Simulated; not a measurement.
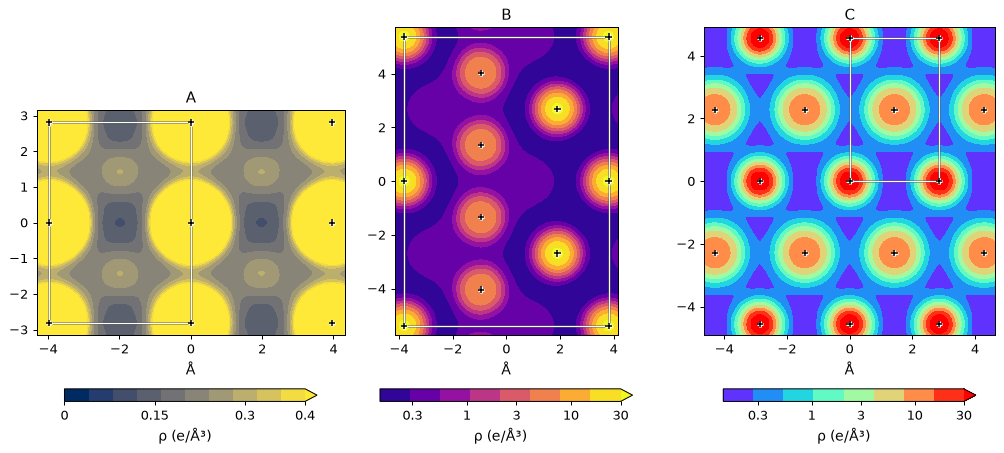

The valence charge density (pseudo) of 3 systems, each on a plane through atoms (crosses mark nuclei in the plane).

Theory: DFT PBE, scalar-relativistic, plane waves, PAW.

System 1: SnPd3, the (101) plane of the conventional cell. Space group Pm-3m; computed pressure about 9 GPa in this cell.

System 2: HfW2, the (101) plane of the conventional cell. Space group Fd-3m.

```cif
data_structure
_symmetry_space_group_name_H-M 'P 1'
_symmetry_Int_Tables_number 1
_cell_length_a 7.6188
_cell_length_b 7.6188
_cell_length_c 7.6188
_cell_angle_alpha 90.000
_cell_angle_beta 90.000
_cell_angle_gamma 90.000
_cell_volume 442.24
loop_
_atom_site_label
_atom_site_type_symbol
_atom_site_fract_x
_atom_site_fract_y
_atom_site_fract_z
_atom_site_occupancy
Hf1 Hf 0.00000 0.00000 0.00000 1
Hf2 Hf 0.50000 0.50000 0.00000 1
Hf3 Hf 0.50000 0.00000 0.50000 1
Hf4 Hf 0.00000 0.50000 0.50000 1
Hf5 Hf 0.25000 0.25000 0.25000 1
Hf6 Hf 0.75000 0.75000 0.25000 1
Hf7 Hf 0.75000 0.25000 0.75000 1
Hf8 Hf 0.25000 0.75000 0.75000 1
W1 W 0.62500 0.12500 0.12500 1
W2 W 0.12500 0.62500 0.12500 1
W3 W 0.12500 0.12500 0.62500 1
W4 W 0.62500 0.62500 0.62500 1
W5 W 0.62500 0.37500 0.37500 1
W6 W 0.12500 0.87500 0.37500 1
W7 W 0.12500 0.37500 0.87500 1
W8 W 0.62500 0.87500 0.87500 1
W9 W 0.87500 0.37500 0.12500 1
W10 W 0.37500 0.87500 0.12500 1
W11 W 0.37500 0.37500 0.62500 1
W12 W 0.87500 0.87500 0.62500 1
W13 W 0.87500 0.12500 0.37500 1
W14 W 0.37500 0.62500 0.37500 1
W15 W 0.37500 0.12500 0.87500 1
W16 W 0.87500 0.62500 0.87500 1
```

System 3: CuAu, the (011) plane of the conventional cell. Space group P4/mmm; changed on purpose from its base cell (volume × 0.97, shape and atoms relaxed); computed pressure about 5 GPa in this cell; computed without spin polarisation.

Q: Match each panel to its system.

A: Panel A is system 1, SnPd3: the plane holds Sn and Pd. Sn–Pd (2.81 Å): ρ at the midpoint is about 0.29 e/Å³. Panel B is system 2, HfW2: the plane holds Hf and W. W–W (2.69 Å): ρ is about 0.44 e/Å³ halfway. Panel C is system 3, CuAu: the plane holds Cu and Au. Cu–Au (2.69 Å): the density is about 0.31 e/Å³ at the midpoint.

Wall times: PBE single point (4 atoms), 8.5 s on one thread of Arm Neoverse V2; PBE fixed-volume relaxation (2 atoms), 22 s on one thread of Arm Neoverse V1; PBE cell relaxation (6 atoms), 2 min on one thread of Arm Neoverse N1. Launch command: `dft run input.yaml --threads 1 --pin off --max-ram 2560MiB --backend cpu --events-out ev --progress --plain --runs-dir out`. This isn't a like-for-like benchmark. The hosts were shared, so the times are rough. The program was a development build.
